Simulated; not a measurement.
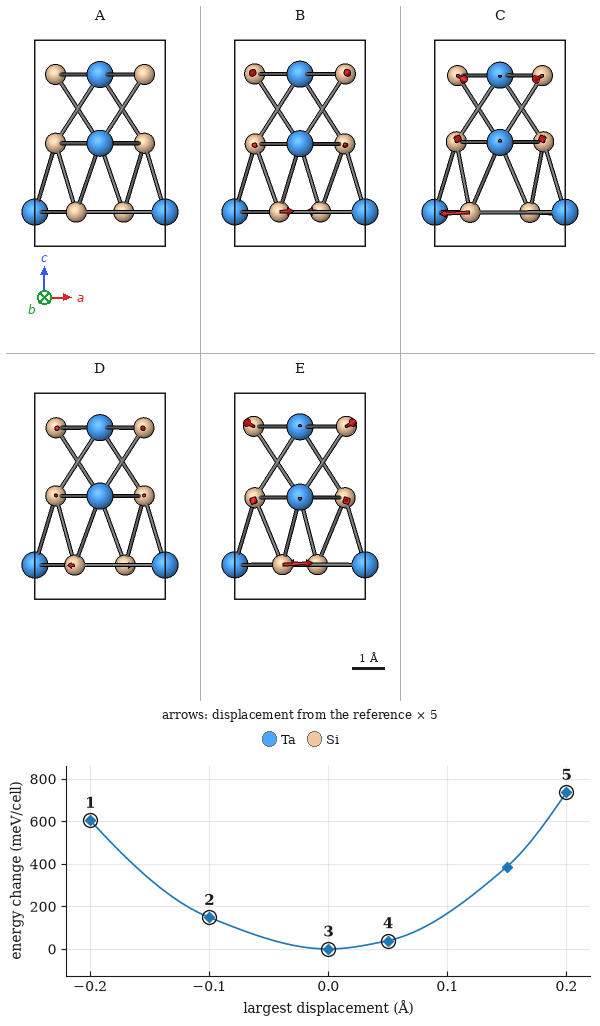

Energy scan for crystalline TaSi₂ (P6_222), in which a normal mode at the zone centre (one arbitrary combination within a set of 2 degenerate modes) is frozen in with the cell fixed, the amplitude being the largest displacement of an atom. The frames are shuffled; the numbered points of the plot belong to them. The picture is a ball-and-stick view of the cell of the calculation, seen along the b axis. Red arrows: displacements from the reference.

Level of theory: DFT PBE, scalar-relativistic, plane waves, PAW. Set-up: plane-wave cutoff 420 eV; k-point mesh 12 × 12 × 6; occupations gaussian; smearing width 0.15 eV; no spin polarisation. Energies (free energies at the smearing named) are counted from the relaxed crystal.

> Which frame belongs to which numbered point?

Point 1 is frame E (the amplitude −0.20 Å, 605 meV/cell); 2 is frame B (the amplitude −0.10 Å, 149 meV/cell); 3 is frame A (the amplitude 0.00 Å, 0 meV/cell); 4 is frame D (the amplitude 0.05 Å, 39 meV/cell); 5 is frame C (the amplitude 0.20 Å, 737 meV/cell). The harmonic wavenumber of the mode is 289 cm⁻¹, a stable vibration. The lowest computed point lies at the amplitude 0.00 Å (0 meV/cell). At the ends of the scan the energy is 605 meV/cell (−0.20 Å) and 737 meV/cell (0.20 Å). The well is lopsided: at ±0.20 Å the energy is 1.2 times higher on the positive side. At the highest point the shortest interatomic distance is 2.25 Å, against 2.57 Å in the reference.

Wall times, where recorded: PBE single point (6 runs, 9 atoms), 39 s to 2 min each; PBE phonon run, 11 min. They ran on 2 threads of Intel Xeon at 2.5 GHz (Skylake/Cascade Lake). Launch command: `dft run input.yaml --threads 2 --pin off --max-ram 5120MiB --backend cpu --events-out ev --progress --plain --runs-dir out`. This isn't a like-for-like benchmark. The hosts were shared, and the program was a development build.
